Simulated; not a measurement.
System: Ge, space group Fd-3m (No. 227).

The given structure:
```
CELL_PARAMETERS angstrom
2.88053 -2.88053 0.00000
2.88053 0.00000 -2.88053
5.76107 5.76107 5.76107
ATOMIC_POSITIONS crystal
Ge 0.66667 0.66667 0.54163
Ge 0.00000 0.00000 0.20830
Ge 0.33333 0.33333 0.87497
Ge 0.66667 0.66667 0.79163
Ge 0.00000 0.00000 0.45830
Ge 0.33333 0.33333 0.12497
```

Calculation: rigid slide of a crystal across a plane by tilting cell vector c, one fault a cell, unrelaxed, by plane-wave density functional theory with PAW datasets, free energies less that of the undisturbed cell; scalar-relativistic. Level: PBE, no spin polarisation.

- wave cutoff: 420 eV
- k mesh: 17×17×6
- occupations: Gaussian
- smearing width: 0.15 eV
- k shift: (0, 0, 0) (mesh steps)
- start: relaxed
- height of the cut: 0 (fraction of cell vector c)
- slip vector: (1, 1) (multiples of cell vectors a and b)

Describe the result: the fault energy against slip. The slip takes the values 0.0000, 0.1667, 0.3333, 0.5000, 0.6667, 0.8333.

The highest fault energy among the points, a lower bound to the barrier to rigid slip along this vector, is 1480 mJ/m² at slip 0.333; a local minimum of 1170 mJ/m² at slip 0.5 lies on this line, which needn't make it a metastable fault.

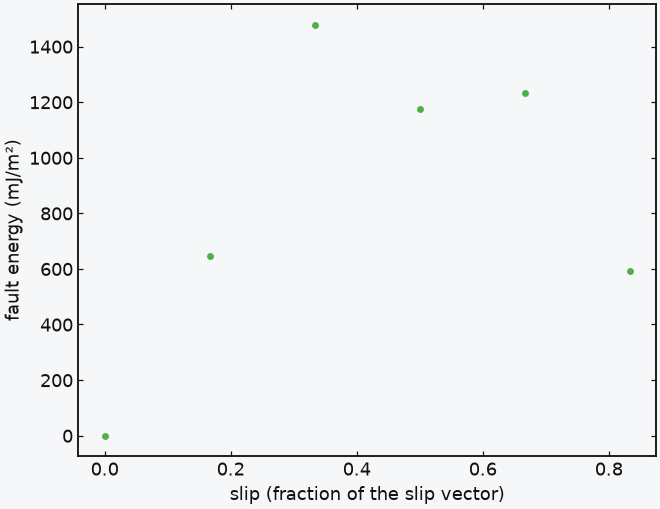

Cost: 6 of the runs behind this (PBE single point; inputs of 6 atoms) took 94 s to 3.6 min of wall time each (median 2.9 min), on 2 threads of Intel Xeon at 2.5 GHz (Skylake/Cascade Lake). Launch command: `dft run input.yaml --threads 2 --pin off --max-ram 5120MiB --backend cpu --events-out ev --progress --plain --runs-dir out`. The hosts were shared, and the program was a development build.
